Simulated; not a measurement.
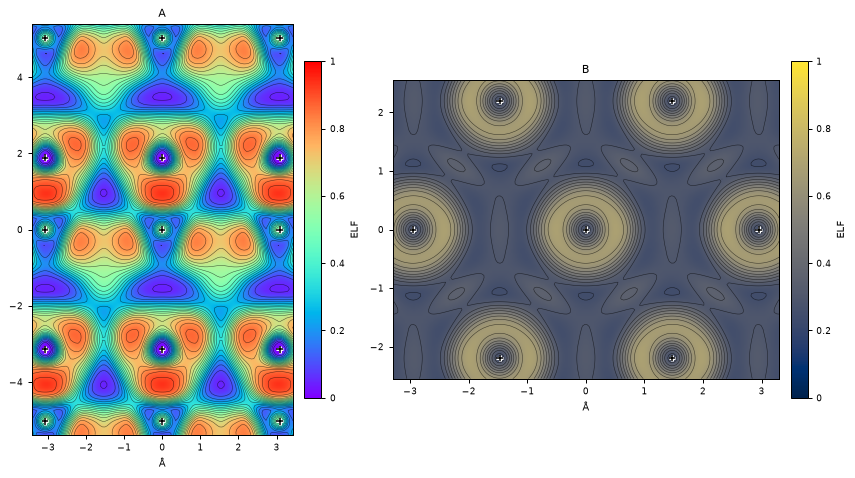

The ELF of 2 systems, each on a plane through atoms (crosses mark nuclei in the plane).

Theory: DFT r2SCAN, scalar-relativistic, plane waves, PAW.

System 1: SiC, the (100) plane of the calculation cell. Space group P6₃mc; a cell that goes back to a database of computed crystals (as listed there, or changed since), not necessarily the ambient phase.

System 2: Ir, the (101) plane of the conventional cell. Space group I4/mmm; computed pressure about 11 GPa in this cell; computed without spin polarisation.

```
Ir
1.0
     2.08546   -2.08546    0.00000
     2.08546    2.08546    0.00000
     0.00000    0.00000    3.25332
Ir
2
Direct
  0.00000 0.00000 0.00000
  0.50000 0.50000 0.50000
```

Question: Match each panel to its system.

Answer: Panel A is system 1, SiC: the plane holds Si and C. Si–C (1.89 Å): the ELF peaks at about 0.95 between the atoms, as expected for localised, covalent bonding. Panel B is system 2, Ir: the plane holds Ir. Ir–Ir (2.64 Å): the ELF is about 0.35 at the midpoint.

Cost: of two timed runs behind this (r2SCAN single point), the shorter took 3.5 s of wall time and the longer 21 s, on 1 to 8 threads of AMD EPYC 7R43 (Zen 3) or Intel Xeon Platinum 8488C (Sapphire Rapids). The hosts were shared, so the times are rough. The program was a development build.
